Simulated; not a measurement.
System: substitution (removed Zr, added S) in ZrS₂.

The given structure:
```yaml
crystal:
  lattice:
    - [3.68520, 0.00000, 0.00000]
    - [-1.84260, 3.19150, 0.00000]
    - [0.00000, 0.00000, 6.75790]
  atoms:
    - { symbol: Zr, position: [0.00000, 0.00000, 0.00000] }
    - { symbol: S, position: [0.66667, 0.33333, 0.78570] }
    - { symbol: S, position: [0.33333, 0.66667, 0.21430] }
```

Calculation: charge states of a point defect in a periodic supercell, each relaxed, energies over the elements' standard states with the Fermi level at the host's valence band top, point-charge and potential alignment terms added, no band filling term, levels over that top; plane waves with PAW datasets; energies extrapolated to zero smearing. Level: PBE, allowed.

- host atoms in supercell: 36
- wave cutoff: 420 eV
- k mesh: 2×2×2
- occupations: Gaussian
- smearing width: 0.01 eV
- k shift: (0.5, 0.5, 0.5) (mesh steps)
- start displacement: 0.05 Å
- defect kind: substitution
- removed element: Zr
- added element: S
- defect place: (0, 0, 0) (fraction of the host cell vector)
- host gap: 1.135 eV
- static dielectric xx yy zz: (53.02, 53.02, 3.73)

Describe the result: the formation energy of each charge state against the Fermi level.

Of the charges run, 0 is the lowest at every Fermi level in the gap, so no transition level between them lies inside it. Of the charges run, the lowest is 0 at the valence band top, 0 at mid-gap and 0 at the conduction band bottom, 1.14 eV higher. With the Fermi level at mid-gap the formation energy is 6.3 eV against the elements' standard states.

| charge | formation energy with the Fermi level at the valence band top (eV) |
| --- | --- |
| +2 | 6.79 |
| +1 | 6.44 |
| 0 | 6.33 |

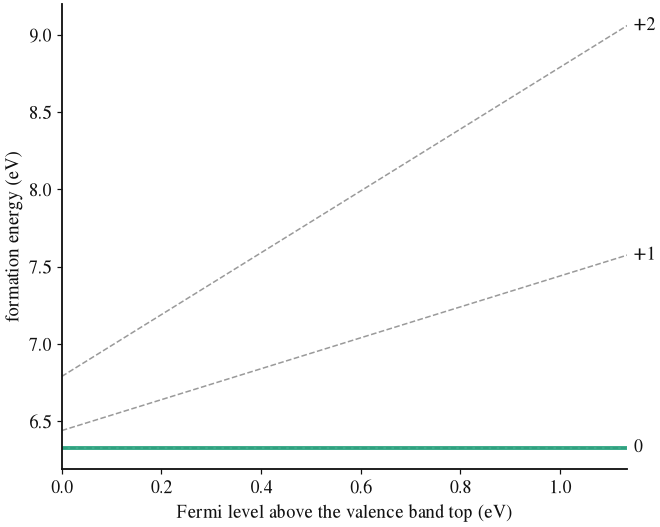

The thick line follows the lowest charge state; the axis spans the host's computed gap.

Caveats: a crossing between the sampled k points may be missed; bands overlap; charged cell in a neutralising background; coarse k mesh; narrow smearing for a metal; no spin polarisation, a magnetic state may lie lower; random start near the defect, other minima possible; small supercell; starting moments lost.

Wall times with 36 atoms in the input: PBE single point, 2.4 s on 4 threads of AMD EPYC 9R45 (Zen 5); PBE relaxation (3 runs), 5 to 11 min each on 4 threads of Intel Xeon at 2.5 GHz (Skylake/Cascade Lake). Launch command: `dft run input.yaml --threads 4 --pin off --max-ram 10240MiB --backend cpu --events-out ev --progress --plain --runs-dir out`. This isn't a like-for-like benchmark. The machines were shared, so the times are rough. The program was a development build.
